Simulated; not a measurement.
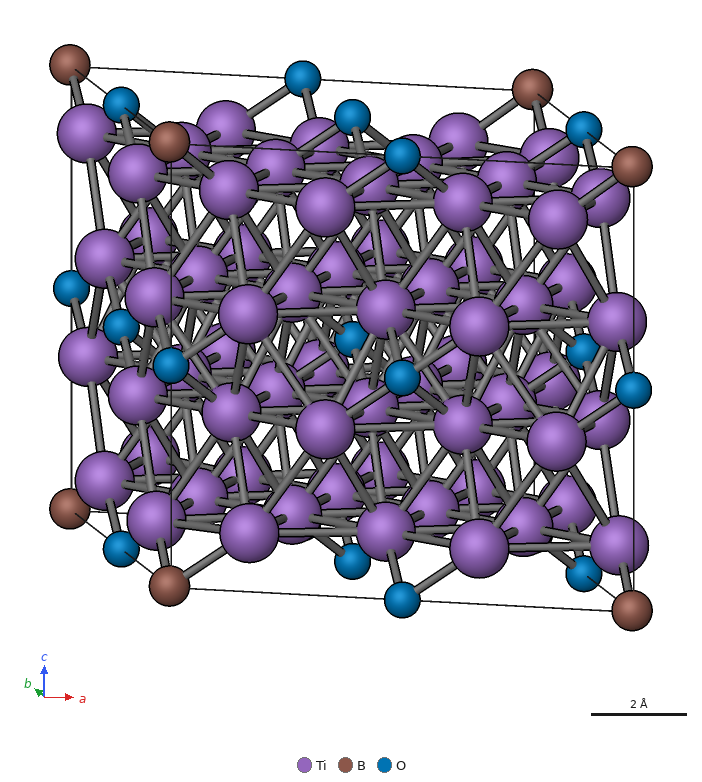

*The starting structure (ball-and-stick view of the cell of the calculation, seen slightly off an axis). An atom can appear more than once, as a periodic image.*

Near neighbours in the periodic cell (some may lie outside the picture): Ti has 1 B at 1.98 to 2.14 Å and 12 Ti at 2.84 to 3.03 Å; Ti has 1 O at 2.08 Å and 12 Ti at 2.85 to 3.03 Å; B has 6 Ti at 1.98 to 2.14 Å; O has 6 Ti at 2.08 Å.

## Geometry relaxation of Ti$_{48}$BO$_{7}$ (part 1 of 4)

System: Ti$_{48}$BO$_{7}$ (defect cell, 56 atoms in the cell).
Method: DFT PBE, scalar-relativistic, plane waves, PAW, spin-polarised.

The structure derives from an entry of the Crystallography Open Database.

The program's output:
```
settings of this run that can trade accuracy for cost: output.eigenvalues: false. Do not mix this run's numbers with those of runs without the same settings; the input reference describes each key
Engine: dft, aarch64-unknown-linux-gnu
Pseudopotentials: kind: paw
Pseudopotential: Ti, paw, valence charge 12, recommended cutoff 420 eV (normal), Ti.paw
Pseudopotential: B, paw, valence charge 3, recommended cutoff 420 eV (normal), B.paw
Pseudopotential: O, paw, valence charge 6, recommended cutoff 420 eV (normal), O.paw
Functional definition: PBE
  parameter kappa = 0.804
  parameter beta = 0.06672455060314922
  exchange = pbe_x(kappa = kappa, mu = beta*pi^2/3)
  correlation = pbe_c(beta = beta)
Crystal: 56 atoms, lattice volume = 864.239 Å³
Basis set: ecut = 420 eV, 16855 PW (Γ), exchange–correlation on 144×144×128 points (8 copies of the dense FFT grid, shifted against one another)
Bands: 375, of which v1, the nominal top of the filled ones, is band 311 counted from 1 (310 counted from 0)
Symmetry: 1 space group operations
Space group: P1 (ITA 1), of the structure as read, at distance tolerance 9.5e-5 Å
Magnetic group: BNS 1.1 (UNI 1), of the structure as read, at distance tolerance 9.5e-5 Å
k-points: 5 of 9 (time reversal used)
Non-local potential: Ti, projectors of the file, l = 0: 3, l = 1: 2, l = 2: 3, l = 3: 1
Non-local potential: B, projectors of the file, l = 0: 2, l = 1: 2, l = 2: 1
Non-local potential: O, projectors of the file, l = 0: 2, l = 1: 2, l = 2: 1
PAW form: soft (Blöchl's): semilocal exchange-correlation on the pseudo side does not see the compensation charge
PAW one-centre angular grid: Ti, 590 points (default); XC on 64 Gauss nodes
PAW one-centre angular grid: B, 110 points (default); XC on 64 Gauss nodes
PAW one-centre angular grid: O, 110 points (default); XC on 64 Gauss nodes
Initial density: superposition of atomic densities (chi_scale 0.1, normalization cell, long waves kept (reshape's long-wave potential 0.52 eV rms))
Starting moments: Σ|m| = 3.5 μB on 7 of 56 sites
Initial wavefunctions: pseudopotential atomic-orbital guess
Functional: x = pbe(κ = 0.804, μ = 0.2195149727645171), c = pbe(β = 0.06672455060314922)
SCF iter   1: F=—  HF=-124154.792725 eV  |F-HF|=—  |Δ(HF+E_count)|=         —  Δρ=5.75e-2 (↑5.48e-2 ↓5.75e-2)  dr2=3.26e2  dr2_m=2.28e-1  M=1.421 μB ∫|m|=2.321 μB  β_m=0.30  ethr=3.10e-3  ⟨swp⟩=8.1  Hψ=15804  notcnv=0
Mixer restart at iter 1: flushing history
preconditioner: auto → Kerker (q_TF=auto, 2.582 Å⁻¹)  [metal: Δε(μ)=0.003 eV  Ē_g=4.144 eV  σ=0.050 eV  W_gap=0.03  n_scr=252 (ndim 8)  ℏωp=19.4 eV  f_vac=0.000  D(μ)=51.83/eV (n_scr^D=524)]
spin=Collinear: Kerker preconditioning applied to the charge; magnetization (m = ρ↑ − ρ↓) channel mixes plain (no charge-response kernel on spin).
SCF iter   2: F=—  HF=-124141.703560 eV  |F-HF|=—  |Δ(HF+E_count)|=    1.31e1  Δρ=2.85e-2 (↑2.54e-2 ↓2.85e-2)  dr2=1.45e2  dr2_m=1.51e-1  M=1.001 μB ∫|m|=2.190 μB  β_m=0.43  ethr=3.10e-3  ⟨swp⟩=3.0  Hψ=6854  notcnv=0  defer=481
SCF iter   3: F=—  HF=-124138.267024 eV  |F-HF|=—  |Δ(HF+E_count)|=    3.44e0  Δρ=1.69e-2 (↑1.65e-2 ↓1.69e-2)  dr2=6.33e1  dr2_m=6.30e-2  M=0.714 μB ∫|m|=1.730 μB  β_m=0.48  ethr=3.10e-3  ⟨swp⟩=3.0  Hψ=5701  notcnv=0  defer=500
SCF iter   4: F=—  HF=-124131.362589 eV  |F-HF|=—  |Δ(HF+E_count)|=    6.90e0  Δρ=1.56e-2 (↑1.56e-2 ↓1.48e-2)  dr2=1.47e1  dr2_m=1.84e-2  M=0.428 μB ∫|m|=1.136 μB  β_m=0.46  ethr=3.10e-3  ⟨swp⟩=3.0  Hψ=5682  notcnv=0  defer=489
SCF iter   5: F=—  HF=-124130.930898 eV  |F-HF|=—  |Δ(HF+E_count)|=   4.32e-1  Δρ=6.24e-3 (↑6.24e-3 ↓5.44e-3)  dr2=1.63e0  dr2_m=6.80e-3  M=0.373 μB ∫|m|=0.985 μB  β_m=0.52  ethr=2.37e-3  ⟨swp⟩=2.6  Hψ=4950  notcnv=0  defer=494
SCF iter   6: F=—  HF=-124132.236035 eV  |F-HF|=—  |Δ(HF+E_count)|=    1.31e0  Δρ=3.54e-3 (↑3.54e-3 ↓3.16e-3)  dr2=8.00e-1  dr2_m=3.34e-3  M=0.288 μB ∫|m|=0.768 μB  β_m=0.59  ethr=2.63e-4  ⟨swp⟩=2.1  Hψ=4807  notcnv=0  defer=494
SCF iter   7: F=—  HF=-124132.373939 eV  |F-HF|=—  |Δ(HF+E_count)|=         —  Δρ=3.39e-3 (↑3.39e-3 ↓3.23e-3)  dr2=9.91e-1  dr2_m=3.91e-3  M=0.069 μB ∫|m|=0.484 μB  β_m=0.59  ethr=1.29e-4  ⟨swp⟩=2.6  Hψ=5041  notcnv=0  defer=494
SCF iter   8: F=—  HF=-124132.287938 eV  |F-HF|=—  |Δ(HF+E_count)|=   8.60e-2  Δρ=1.04e-3 (↑8.70e-4 ↓1.04e-3)  dr2=6.17e-2  dr2_m=7.78e-4  M=0.015 μB ∫|m|=0.328 μB  β_m=0.58  ethr=1.29e-4  ⟨swp⟩=2.0  Hψ=4765  notcnv=0  defer=501
SCF iter   9: F=—  HF=-124132.303436 eV  |F-HF|=—  |Δ(HF+E_count)|=   1.55e-2  Δρ=8.03e-4 (↑7.22e-4 ↓8.03e-4)  dr2=4.90e-2  dr2_m=4.37e-4  M=-0.014 μB ∫|m|=0.288 μB  β_m=0.51  ethr=9.93e-6  ⟨swp⟩=2.0  Hψ=4770  notcnv=0  defer=501
SCF iter  10: F=—  HF=-124132.306027 eV  |F-HF|=—  |Δ(HF+E_count)|=   2.59e-3  Δρ=4.44e-4 (↑3.88e-4 ↓4.44e-4)  dr2=1.09e-2  dr2_m=2.42e-4  M=-0.035 μB ∫|m|=0.252 μB  β_m=0.51  ethr=7.89e-6  ⟨swp⟩=1.8  Hψ=3922  notcnv=0  defer=501
SCF iter  11: F=—  HF=-124132.307625 eV  |F-HF|=—  |Δ(HF+E_count)|=   1.60e-3  Δρ=2.12e-4 (↑1.72e-4 ↓2.12e-4)  dr2=2.79e-3  dr2_m=7.91e-5  M=-0.064 μB ∫|m|=0.211 μB  β_m=0.48  ethr=1.75e-6  ⟨swp⟩=2.0  Hψ=4527  notcnv=0  defer=501
SCF iter  12: F=—  HF=-124132.307679 eV  |F-HF|=—  |Δ(HF+E_count)|=   5.34e-5  Δρ=1.03e-4 (↑1.03e-4 ↓9.18e-5)  dr2=3.40e-4  dr2_m=3.41e-5  M=-0.082 μB ∫|m|=0.190 μB  β_m=0.56  ethr=4.49e-7  ⟨swp⟩=2.0  Hψ=4808  notcnv=0  defer=501
SCF iter  13: F=—  HF=-124132.307705 eV  |F-HF|=—  |Δ(HF+E_count)|=   2.61e-5  Δρ=6.58e-5 (↑6.58e-5 ↓5.93e-5)  dr2=1.10e-4  dr2_m=2.04e-5  M=-0.098 μB ∫|m|=0.177 μB  β_m=0.78  ethr=5.48e-8  ⟨swp⟩=2.0  Hψ=4653  notcnv=0  defer=501
SCF iter  14: F=—  HF=-124132.307745 eV  |F-HF|=—  |Δ(HF+E_count)|=   4.06e-5  Δρ=7.30e-5 (↑6.92e-5 ↓7.30e-5)  dr2=3.30e-4  dr2_m=1.12e-5  M=-0.115 μB ∫|m|=0.168 μB  β_m=0.71  ethr=1.78e-8  ⟨swp⟩=2.0  Hψ=4887  notcnv=0  defer=501  recentre
SCF iter  15: F=—  HF=-124132.307756 eV  |F-HF|=—  |Δ(HF+E_count)|=   1.04e-5  Δρ=6.91e-5 (↑6.91e-5 ↓5.56e-5)  dr2=2.39e-4  dr2_m=5.82e-6  M=-0.129 μB ∫|m|=0.164 μB  β_m=0.55  ethr=1.78e-8  ⟨swp⟩=2.0  Hψ=4892  notcnv=0  defer=501
SCF iter  16: F=—  HF=-124132.307749 eV  |F-HF|=—  |Δ(HF+E_count)|=   6.35e-6  Δρ=3.65e-5 (↑3.13e-5 ↓3.65e-5)  dr2=7.07e-5  dr2_m=3.45e-6  M=-0.143 μB ∫|m|=0.164 μB  β_m=0.50  ethr=1.78e-8  ⟨swp⟩=2.0  Hψ=4748  notcnv=0  defer=501
SCF iter  17: F=—  HF=-124132.307755 eV  |F-HF|=—  |Δ(HF+E_count)|=   5.55e-6  Δρ=2.31e-5 (↑2.31e-5 ↓2.31e-5)  dr2=3.64e-5  dr2_m=1.95e-6  M=-0.159 μB ∫|m|=0.171 μB  β_m=0.63  ethr=1.01e-8  ⟨swp⟩=1.3  Hψ=8447  notcnv=0
SCF iter  18: F=—  HF=-124132.307757 eV  |F-HF|=—  |Δ(HF+E_count)|=   2.23e-6  Δρ=1.84e-5 (↑1.84e-5 ↓1.58e-5)  dr2=8.44e-6  dr2_m=1.72e-6  M=-0.172 μB ∫|m|=0.180 μB  β_m=0.82  ethr=5.86e-9  ⟨swp⟩=2.6  Hψ=7080  notcnv=0
SCF iter  19: F=—  HF=-124132.307761 eV  |F-HF|=—  |Δ(HF+E_count)|=   3.53e-6  Δρ=2.14e-5 (↑1.87e-5 ↓2.14e-5)  dr2=2.03e-5  dr2_m=1.73e-6  M=-0.185 μB ∫|m|=0.192 μB  β_m=0.89  ethr=1.36e-9  ⟨swp⟩=2.2  Hψ=6932  notcnv=0  recentre
SCF iter  20: F=—  HF=-124132.307766 eV  |F-HF|=—  |Δ(HF+E_count)|=   5.51e-6  Δρ=2.54e-5 (↑2.41e-5 ↓2.54e-5)  dr2=3.19e-5  dr2_m=1.88e-6  M=-0.205 μB ∫|m|=0.211 μB  β_m=0.82  ethr=1.36e-9  ⟨swp⟩=3.0  Hψ=7336  notcnv=0
SCF iter  21: F=—  HF=-124132.307781 eV  |F-HF|=—  |Δ(HF+E_count)|=   1.48e-5  Δρ=3.86e-5 (↑3.86e-5 ↓3.36e-5)  dr2=1.08e-4  dr2_m=2.85e-6  M=-0.255 μB ∫|m|=0.262 μB  β_m=0.63  ethr=1.36e-9  ⟨swp⟩=3.0  Hψ=7885  notcnv=0  recentre
SCF iter  22: F=—  HF=-124132.307787 eV  |F-HF|=—  |Δ(HF+E_count)|=   5.82e-6  Δρ=2.86e-5 (↑2.16e-5 ↓2.86e-5)  dr2=2.68e-5  dr2_m=3.82e-6  M=-0.292 μB ∫|m|=0.299 μB  β_m=0.47  ethr=1.36e-9  ⟨swp⟩=1.0  Hψ=10207  notcnv=0
SCF iter  23: F=-124132.307810 eV  HF=-124132.307815 eV  |F-HF|=5.62e-6  |Δ(HF+E_count)|=   2.84e-5  Δρ=3.49e-5 (↑2.85e-5 ↓3.49e-5)  dr2=1.31e-5  dr2_m=7.14e-6  M=-0.383 μB ∫|m|=0.394 μB  β_m=0.48  ethr=1.36e-9  ⟨swp⟩=3.1  Hψ=7983  notcnv=0
SCF iter  24: F=-124132.307871 eV  HF=-124132.307867 eV  |F-HF|=4.52e-6  |Δ(HF+E_count)|=   5.14e-5  Δρ=4.44e-5 (↑4.15e-5 ↓4.44e-5)  dr2=8.81e-6  dr2_m=1.37e-5  M=-0.510 μB ∫|m|=0.525 μB  β_m=0.68  ethr=1.36e-9  ⟨swp⟩=3.4  Hψ=9574  notcnv=0
SCF iter  25: F=-124132.307977 eV  HF=-124132.308024 eV  |F-HF|=4.63e-5  |Δ(HF+E_count)|=   1.57e-4  Δρ=6.89e-5 (↑6.89e-5 ↓5.44e-5)  dr2=7.27e-5  dr2_m=2.52e-5  M=-0.761 μB ∫|m|=0.782 μB  β_m=0.83  ethr=1.36e-9  ⟨swp⟩=3.4  Hψ=7965  notcnv=0  defer=501
SCF iter  26: F=-124132.308387 eV  HF=-124132.308386 eV  |F-HF|=1.57e-6  |Δ(HF+E_count)|=   3.62e-4  Δρ=8.82e-5 (↑8.82e-5 ↓6.86e-5)  dr2=4.77e-5  dr2_m=4.49e-5  M=-1.244 μB ∫|m|=1.282 μB  β_m=0.99  ethr=1.36e-9  ⟨swp⟩=4.0  Hψ=8772  notcnv=0  defer=501
SCF iter  27: F=-124132.308147 eV  HF=-124132.308225 eV  |F-HF|=7.81e-5  |Δ(HF+E_count)|=   1.60e-4  Δρ=7.87e-5 (↑5.58e-5 ↓7.87e-5)  dr2=1.08e-4  dr2_m=2.60e-5  M=-0.969 μB ∫|m|=0.996 μB  β_m=0.99  ethr=1.36e-9  ⟨swp⟩=3.8  Hψ=8008  notcnv=0  defer=501  recentre
SCF iter  28: F=-124132.307973 eV  HF=-124132.308745 eV  |F-HF|=7.72e-4  |Δ(HF+E_count)|=   5.19e-4  Δρ=1.11e-4 (↑1.11e-4 ↓9.73e-5)  dr2=8.30e-4  dr2_m=2.96e-5  M=-1.870 μB ∫|m|=1.934 μB  β_m=0.99  ethr=1.36e-9  ⟨swp⟩=5.0  Hψ=10865  notcnv=0  defer=501  recentre
SCF iter  29: F=-124132.308101 eV  HF=-124132.308798 eV  |F-HF|=6.96e-4  |Δ(HF+E_count)|=   5.31e-5  Δρ=1.05e-4 (↑1.05e-4 ↓9.03e-5)  dr2=7.34e-4  dr2_m=1.06e-5  M=-1.813 μB ∫|m|=1.875 μB  β_m=0.99  ethr=1.36e-9  ⟨swp⟩=3.2  Hψ=7862  notcnv=0  defer=501  recentre
SCF iter  30: F=-124132.308027 eV  HF=-124132.308684 eV  |F-HF|=6.57e-4  |Δ(HF+E_count)|=   1.14e-4  Δρ=9.75e-5 (↑8.97e-5 ↓9.75e-5)  dr2=6.91e-4  dr2_m=1.40e-5  M=-1.437 μB ∫|m|=1.482 μB  β_m=0.10  ethr=1.36e-9  ⟨swp⟩=4.0  Hψ=8468  notcnv=0  defer=501  recentre
SCF iter  31: F=-124132.308453 eV  HF=-124132.308447 eV  |F-HF|=6.04e-6  |Δ(HF+E_count)|=   2.37e-4  Δρ=7.57e-5 (↑7.57e-5 ↓6.62e-5)  dr2=3.23e-5  dr2_m=3.71e-5  M=-1.282 μB ∫|m|=1.321 μB  β_m=0.20  ethr=1.36e-9  ⟨swp⟩=4.0  Hψ=8250  notcnv=0  defer=501
SCF iter  32: F=-124132.308635 eV  HF=-124132.308620 eV  |F-HF|=1.54e-5  |Δ(HF+E_count)|=   1.73e-4  Δρ=5.49e-5 (↑5.49e-5 ↓5.35e-5)  dr2=6.63e-6  dr2_m=2.24e-5  M=-1.450 μB ∫|m|=1.495 μB  β_m=0.43  ethr=1.36e-9  ⟨swp⟩=3.4  Hψ=7960  notcnv=0  defer=501
SCF iter  33: F=-124132.308776 eV  HF=-124132.308779 eV  |F-HF|=2.62e-6  |Δ(HF+E_count)|=   1.59e-4  Δρ=2.06e-5 (↑2.06e-5 ↓1.95e-5)  dr2=5.23e-6  dr2_m=2.81e-6  M=-1.797 μB ∫|m|=1.859 μB  β_m=0.77  ethr=1.07e-9  ⟨swp⟩=4.3  Hψ=10437  notcnv=0  defer=501
SCF iter  34: F=-124132.308770 eV  HF=-124132.308788 eV  |F-HF|=1.79e-5  |Δ(HF+E_count)|=   8.75e-6  Δρ=1.89e-5 (↑1.73e-5 ↓1.89e-5)  dr2=1.92e-5  dr2_m=9.35e-7  M=-1.738 μB ∫|m|=1.798 μB  β_m=0.70  ethr=8.42e-10  ⟨swp⟩=1.0  Hψ=11258  notcnv=0  recentre
SCF iter  35: F=-124132.308759 eV  HF=-124132.308760 eV  |F-HF|=1.15e-6  |Δ(HF+E_count)|=   2.80e-5  Δρ=2.51e-5 (↑2.51e-5 ↓2.46e-5)  dr2=5.20e-6  dr2_m=4.24e-6  M=-1.607 μB ∫|m|=1.661 μB  β_m=0.70  ethr=8.42e-10  ⟨swp⟩=4.0  Hψ=9746  notcnv=0  recentre
SCF iter  36: F=-124132.308774 eV  HF=-124132.308790 eV  |F-HF|=1.55e-5  |Δ(HF+E_count)|=   3.00e-5  Δρ=1.65e-5 (↑1.09e-5 ↓1.65e-5)  dr2=1.63e-5  dr2_m=2.83e-7  M=-1.744 μB ∫|m|=1.805 μB  β_m=0.53  ethr=8.38e-10  ⟨swp⟩=4.0  Hψ=9805  notcnv=0
SCF iter  37: F=-124132.308789 eV  HF=-124132.308789 eV  |F-HF|=3.39e-8  |Δ(HF+E_count)|=   4.58e-7  Δρ=5.88e-6 (↑5.88e-6 ↓5.52e-6)  dr2=2.77e-7  dr2_m=2.23e-7  M=-1.743 μB ∫|m|=1.804 μB  ethr=8.38e-10  ⟨swp⟩=1.0  Hψ=8367  notcnv=0
at 5 of the mixer's solves, the last at iteration 27, it left a direction of its history that read negative out of its fit and stepped the other way along it
SCF 1 converged in 37 iterations: F = -124132.308789 eV  dr2 = 2.77e-7
  greatest PAW one-centre occupation: 0.999 electrons in one spin orbital (limit 2), on the Ti atom at site 0 (counted from 0), in its partial waves of l = 0
relax step   1: F+E_penalty+E_count = -124132.30878919 eV  Δ(F+E_penalty+E_count) = +0.000e0 eV  max|allowed force component| = 1.773e0 eV/Å  Δτ_max = 0.0000 Å  (37 SCF iters, dr2 threshold 6.25e-5 eV, accepted)
Initial density: handed on by an earlier stage of this run
Starting moments: Σ|m| = 3.5 μB on 7 of 56 sites; this step starts from the density that it was given
Initial wavefunctions: those handed on with the density
iter 1 solved again at ethr=1.89e-3 eV; its pass at ethr=3.10e-3 eV (dr2=1.17e1 eV) is discarded
```

Time and hardware: the run behind this (56 atoms in its input) needed 20 min of wall time on 8 threads of Arm Neoverse V1, with a peak memory of 11 GiB. The command was `dft run input.yaml --threads 8 --pin off --max-ram 16384MiB --backend cpu --events-out ev --progress --plain --runs-dir out`. The host was shared with other jobs. The program was a development build.
